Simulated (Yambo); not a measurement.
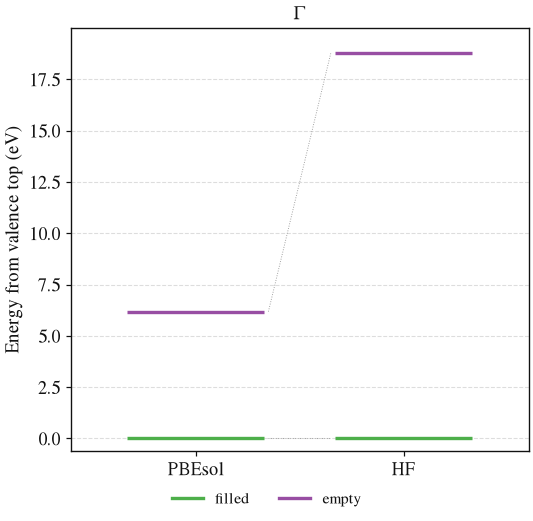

Levels at Γ in PBEsol and in HF, each set counted from its own valence top. Only the states that were corrected are drawn, so degenerate partners can be missing.

System: rocksalt NaF, space group Fm-3m (No. 225), 2 atoms in the primitive cell; cubic a = 4.640 Å. Starting point: PBEsol, PseudoDojo 0.4.1 SR PBEsol standard, no spin polarisation, no spin-orbit coupling, 6×6×6 k mesh, 1197 eV cutoff, fixed occupations (Yambo). Many-body step: HF with cutoff of exchange and Vxc 88 Ry.

### What does HF do to the gap?

Over the k points that were corrected, the smallest gap goes from 6.18 eV in PBEsol (direct at Γ) to 18.78 eV in HF (direct at Γ), a change of +12.60 eV (+204 %).

| k point | PBEsol direct gap (eV) | HF direct gap (eV) |
| --- | --- | --- |
| Γ | 6.18 | 18.78 |

Hartree-Fock has no screening and overstates gaps by far.

Timing: the Yambo run behind this (2 atoms in its input) took 1.5 s of wall time on one thread of Arm Neoverse V1. The host was shared with other jobs, which can slow a run. The ground-state run before it isn't counted.
